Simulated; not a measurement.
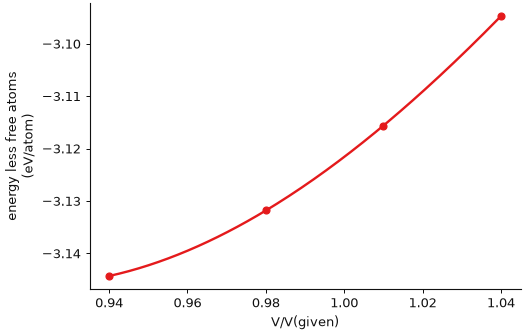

The figure shows the energy less free atoms against V/V(given).

Computed with an electronic-structure code: periodic Kohn-Sham DFT of a crystal at fixed atoms, scaled to the stated factor times the given cell; pressure positive in compression, energy less spherical unpolarised free atoms. Level: PBEsol.

**For which of these solids was it computed?**
A. Be, P4_2/mnm (No. 136), 8.0 Å³/atom
B. CuI, P6_3mc (No. 186), 28.5 Å³/atom
C. CdCl₂, R-3m (No. 166), 24.9 Å³/atom

B, CuI: energy less free atoms from −3.1443 eV/atom to −3.0947 eV/atom. The others give: CdCl₂, energy less free atoms from −2.7961 eV/atom to −2.7687 eV/atom; Be, energy less free atoms from −3.9264 eV/atom to −3.9186 eV/atom.

For Be, limits of the calculation: the atomic fractions, and in a volume scan the shape, are frozen while scaling, which makes layered, chain and framework solids too stiff.

For CdCl₂, limits of the calculation: the atomic fractions, and in a volume scan the shape, are frozen while scaling, which makes layered, chain and framework solids too stiff.

For CuI, limits of the calculation: no spin-orbit coupling on heavy atoms; the volumes run don't bracket the minimum of the energy, so any equilibrium value is extrapolated; the atomic fractions, and in a volume scan the shape, are frozen while scaling, which makes layered, chain and framework solids too stiff.

Time and hardware: 12 timed runs behind this (inputs of 3 to 4 atoms) needed 5.8 s to 4 min of wall time each (median 32 s), on one thread of Arm Neoverse V2 or Intel Xeon Platinum 8488C (Sapphire Rapids). Launch command of the longest: `dft run input.yaml --threads 1 --pin off --max-ram 6144MiB --backend cpu --events-out ev --progress --plain --runs-dir out`. The hosts were shared, and the program was a development build.
